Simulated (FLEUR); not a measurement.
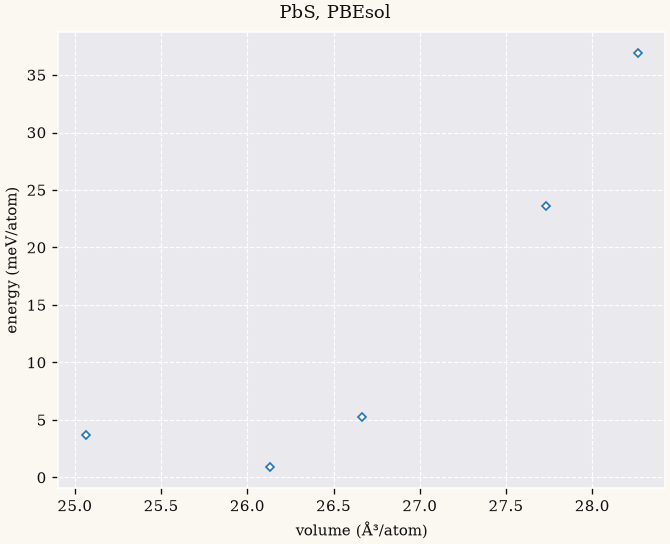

The picture above shows the energy against volume for PbS, space group Cmcm (No. 63).

Starting cell:
```
CELL_PARAMETERS angstrom
2.07995 -5.99130 0.00000
2.07995 5.99130 0.00000
0.00000 0.00000 4.27932
ATOMIC_POSITIONS crystal
Pb 0.13056 0.86944 0.25000
Pb 0.86944 0.13056 0.75000
S 0.35480 0.64520 0.25000
S 0.64520 0.35480 0.75000
```

How it was computed, with FLEUR MaX-R8.1 (later development tree): all-electron LAPW DFT, no spin polarisation; energies at scaled volumes of the given cell, shape and fractions fixed, counted from the fit's minimum, third-order Birch-Murnaghan fit. Level: PBEsol.

- k mesh: 7×7×6
- occupations: Fermi–Dirac
- smearing width: 0.05 eV
- potentials: all electron
- program settings: basis FLAPW, kmax 5.03 1/bohr

The points at volume 25.60 Å³/atom and 27.20 Å³/atom are left out of the plot. What values does the calculation give there?

```
volume (Å³/atom)  energy (meV/atom)
           25.60               0.22
           27.20              12.95
```

Keep in mind: spin-orbit coupling left out, heavy elements; the atomic fractions, and in a volume scan the shape, are frozen while scaling, which makes layered, chain and framework solids too stiff.
